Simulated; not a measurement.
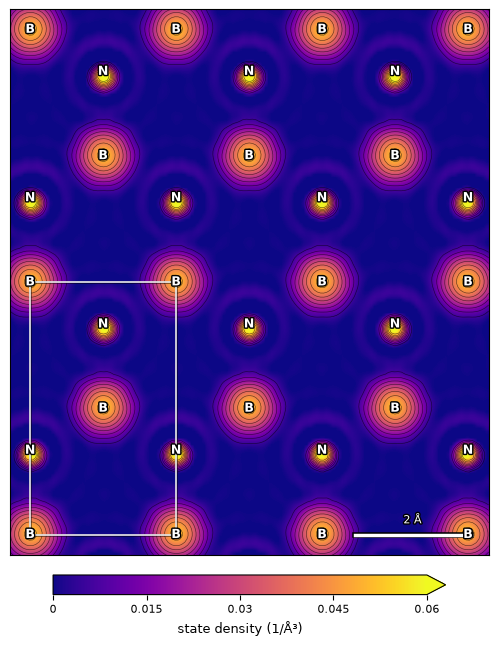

Figure. BN. Density of the Kohn–Sham states from +3.8 to +4.4 eV about the valence-band maximum (the bottom of the conduction band), scaled to one electron a cell: a map on the (010) plane of the conventional cell.

Space group Fmm2; the calculation finds a residual pressure of about 3 GPa at this fixed cell. This isn't the usual form at ambient conditions. The cell comes from a database of computed structures, not from a measurement.

These are results of DFT PBE, scalar-relativistic, plane waves, PAW, not measurements.

Core electrons are frozen (PAW), so the fields are smoothed inside the atomic spheres.

**What is the character of these states?**

Löwdin projections on the PAW files' atomic orbitals give B 2p (90 %) and N 2p (10 %).
- In space (atomic cells sized by Bader volumes) the density divides as N about 80 % and B about 20 %. The two measures disagree here: the projection uses a minimal set of atomic orbitals, while the spatial cells share out diffuse density by volume.
- It nearly vanishes midway along the shortest B–N contact.

Of two timed runs behind this (inputs of 2 atoms), the shorter took 9.8 s of wall time and the longer 26 s, on 2 threads of Arm Neoverse N1. Launch command: `dft run input.yaml --threads 2 --pin off --max-ram 4096MiB --backend cpu --events-out ev --progress --plain --runs-dir out`. The hosts were shared, and the program was a development build.
